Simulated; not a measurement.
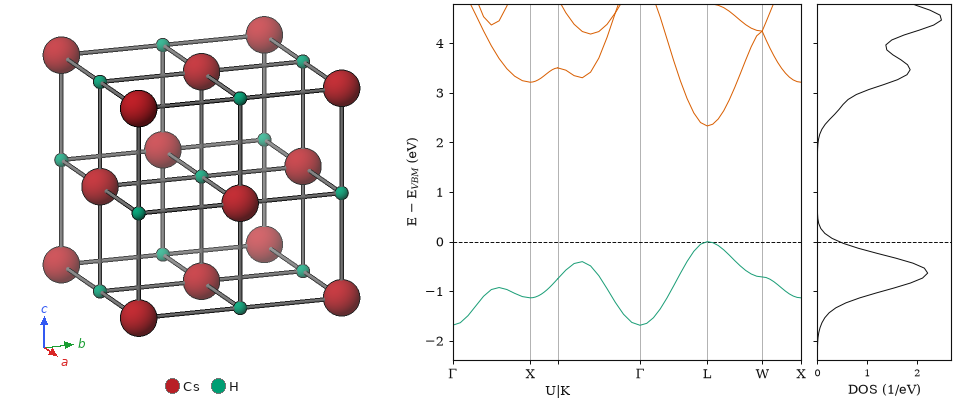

Write a caption that states what the plot shows.

Band structure and density of states of rocksalt CsH, space group Fm-3m (No. 225), 2 atoms in the primitive cell, relaxed with r2SCAN (cubic a = 6.378 Å), beside the structure. PBE, built-in PAW set, no spin polarisation, no spin-orbit coupling, 8×8×8 k mesh, 420 eV cutoff, Fermi-Dirac smearing of 0.02 eV. Energies are counted from the top of the valence band. The DOS curve is built from the levels of the k mesh with Gaussians 0.55 eV wide, which also blur the band edges; ripples of that width can come from the mesh.

The bands leave a gap. The gap along this path is 2.33 eV and direct: both edges lie at L. The top valence level at L is a single band, not degenerate (spin aside). The direct gaps are 4.35 eV at X, 2.33 eV at L and 4.96 eV at W. Within the window shown, the tallest peak of the filled states lies 0.6 eV under the valence-band top, at about 2.2 states per eV and cell.

Spin-orbit coupling is left out, which matters for Cs. LDA, GGA and most meta-GGA functionals understate gaps.

Timing: the PBE band structure behind this (2 atoms in its input) took 0.99 s on 2 threads of AMD EPYC 7R13 (Zen 3). Launch command: `dft run input.yaml --threads 2 --pin off --max-ram 20275MiB --backend cpu --events-out ev --progress --plain --runs-dir out`. The host was shared, and the program was a development build.
